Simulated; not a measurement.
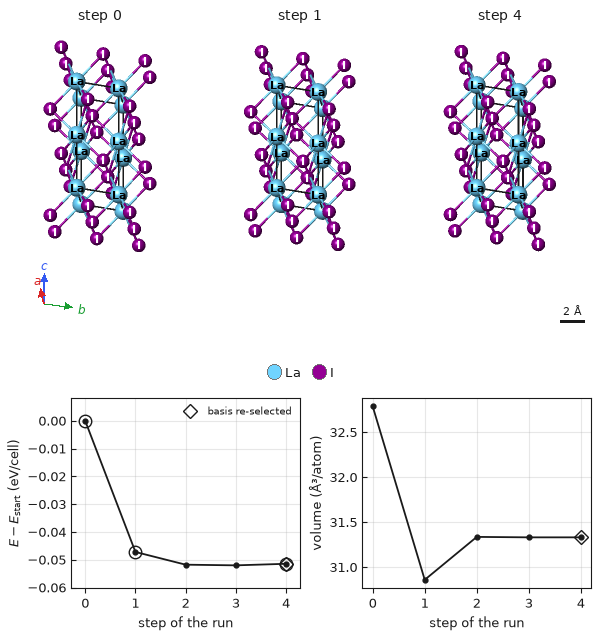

Frames of a relaxation of solid LaI (set up in P6_3/mmc), marked on the history of the run. Style: ball-and-stick. Shown: the cell of the calculation, from a free direction.

Computed with an electronic-structure code, DFT PBEsol, scalar-relativistic, plane waves, PAW.

The input:
```yaml
crystal:
  lattice:
    - [3.94225555, 0.0, 0.0]
    - [-1.97112778, 3.41409346, 0.0]
    - [0.0, 0.0, 9.74426686]
  atoms:
    - { symbol: La, position: [0.0, 0.0, 0.0] }
    - { symbol: La, position: [0.0, 0.0, 0.5] }
    - { symbol: I, position: [0.3333333333, 0.6666666667, 0.25] }
    - { symbol: I, position: [0.6666666667, 0.3333333333, 0.75] }
basis:
  ecutwfc: 420
kpoints:
  mp_grid: { grid: [9, 9, 4] }
hamiltonian:
  xc: pbesol
scf:
  occupations: { method: gaussian, width: 0.05 }
output:
  forces: true
  stress: true
  eigenvalues: true
relax:
  adjacent_minimum: "off"
  f_tol: 0.005
  max_steps: 80
  cell: { stress_tol: 0.05 }
```

Launched with:
```bash
dft run input.yaml --threads 8 --pin off --max-ram 14336MiB --backend cpu --events-out ev --progress --plain --runs-dir out
```

**Describe the path.**

The atoms keep their places relative to the cell (all moves are under 0.005 Å). Cell: a = b 3.942 → 3.918 Å (−0.6 %), c 9.744 → 9.429 Å (−3.2 %). Volume −4.4 %. Some distances before and after: La1–I3 3.334 → 3.267 Å. The space group stays P6_3/mmc (No. 194). Over 3 accepted moves (4 points after the start) the energy falls by 51.4 meV per cell of the calculation. All forces vanish by symmetry, so only the cell relaxes. The pressure goes from −2.14 to 0.00 GPa. The SCF was repeated once at an unchanged geometry on a basis and grid sized afresh for the cell, which shifted the energy by 0.6 meV per cell of the calculation at most. Energy changes below include the shifts from bases selected anew. From step 0 to 1: volume −5.9 %, energy −47.2 meV per cell of the calculation. From step 1 to 4: volume +1.5 %, energy −4.3 meV per cell of the calculation.

Cost: the PBEsol cell relaxation behind this (4 atoms in its input) took 9.6 s on 8 threads of Arm Neoverse V1, with a peak memory of 0.68 GiB. The host was shared, so the time is rough. The program was a development build.
